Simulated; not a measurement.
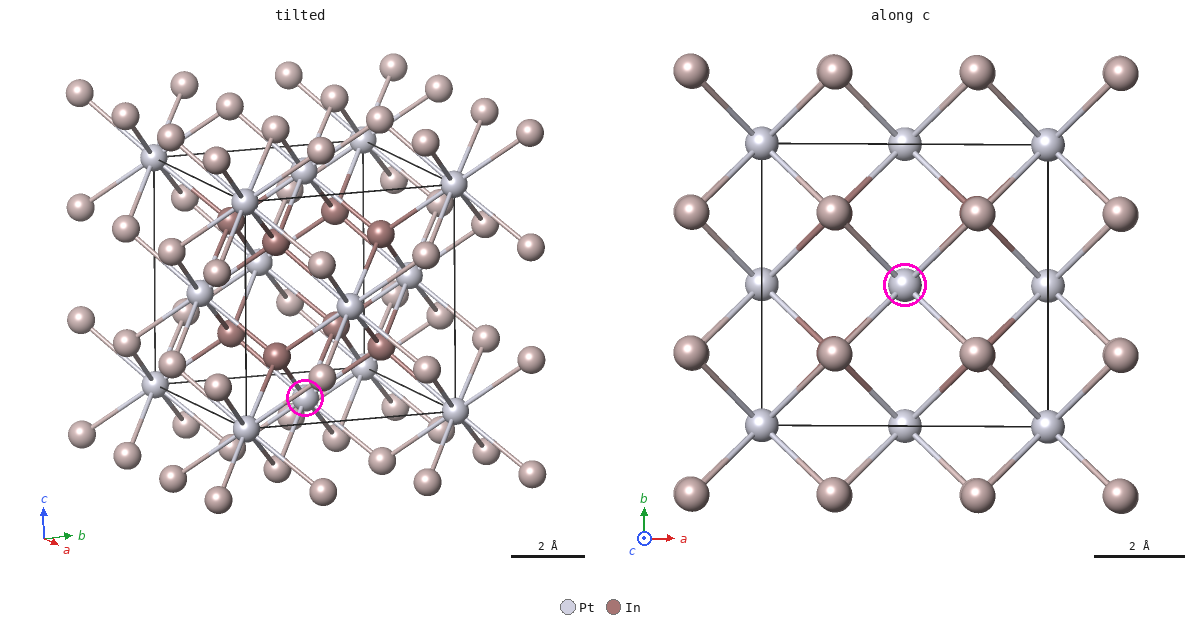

A ball-and-stick rendering, viewed slightly off an axis and along the c axis. One drawn cell (a repeat of the simulation cell) is outlined, and atoms on its boundary appear in each equivalent place. The bonded neighbours beyond the faces are included, in fainter colours.

Size of the cell: a = 6.42 Å, b = 6.32 Å, c = 6.42 Å, α = 90.29°, β = 90.89°, γ = 90.29°.

Treated as bonds: In–Pt up to 3.04 Å (cut-off distances).

Question: What is the formula unit?

Answer: In2Pt. The cell holds 8 In, 4 Pt, counting shared atoms by their share.

Question: What is the environment of the ringed atom?

Answer: It is a platinum atom, bonded to eight In in a cubic arrangement at about 2.7 to 2.8 Å.

Question: To which atoms is each In bonded?

Answer: Each In has four Pt in a tetrahedral arrangement at about 2.7 to 2.8 Å.

Question: What is the topology of the bonding, in broad terms?

Answer: The bonds build a three-dimensional framework.

Question: Name the symmetric structure of which this is a distorted version.

Answer: Strictly the space group is Cm (No. 8, within 0.01 Å). It is a distorted form of a face-centred cubic structure, space group Fm-3m (No. 225) within 0.25 Å: fluorite (CaF₂ type).

It derives from a structure as deposited in the Crystallography Open Database. The cell was then strained or its atoms displaced on purpose. A calculation with the program used it as input.

At this level of theory the run's own cell isn't at rest (compressed, at 5 GPa), so its distances can differ from those at equilibrium, the more so the softer the solid.

Time and hardware: the PBE single point behind this (3 atoms in its input) needed 75 s (wall time) on one thread (processor not recorded). The program was a development build.
